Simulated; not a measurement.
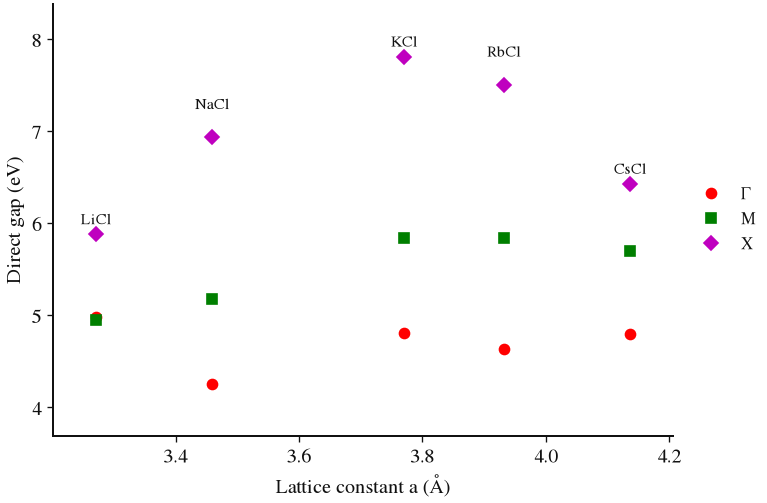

Direct gap at each named k point, for five CsCl-type crystals against the lattice constant, each in a cell relaxed with r2SCAN. All by the program with LDA, without spin-orbit coupling, no moments; potentials: built-in PAW set.

Q: How does the value at Γ change from Li to Cs?

A: LiCl 4.98, NaCl 4.26, KCl 4.81, RbCl 4.63 and CsCl 4.80 eV: it doesn't move in one direction down the group.

| compound | a (Å) | k mesh | Γ (eV) | M (eV) | X (eV) | smallest gap found (eV) |
| --- | --- | --- | --- | --- | --- | --- |
| LiCl | 3.271 | 8×8×8 | 4.98 | 4.95 | 5.88 | 4.14 |
| NaCl | 3.460 | 8×8×8 | 4.26 | 5.17 | 6.94 | 3.72 |
| KCl | 3.771 | 8×8×8 | 4.81 | 5.84 | 7.81 | 4.59 |
| RbCl | 3.932 | 6×6×6 | 4.63 | 5.84 | 7.50 | 4.54 |
| CsCl | 4.137 | 6×6×6 | 4.80 | 5.70 | 6.43 | 4.80 |

The PAW data sets were made with another functional. LDA, GGA and most meta-GGA functionals understate gaps. The usual form of LiCl is rocksalt. The usual form of NaCl is rocksalt. The usual form of KCl is rocksalt. The usual form of RbCl is rocksalt. CsCl: spin-orbit coupling is left out, which matters for Cs. In LiCl, NaCl, KCl and RbCl the smallest gap is indirect or lies off these points.

Cost: 5 timed runs behind this (LDA single point; inputs of 2 atoms) took 0.54 to 3 s of wall time each (median 0.82 s), on 2 to 4 threads of AMD EPYC 7R43 (Zen 3) or Arm Neoverse V2 (where recorded). Some hosts were shared, and the program was a development build.
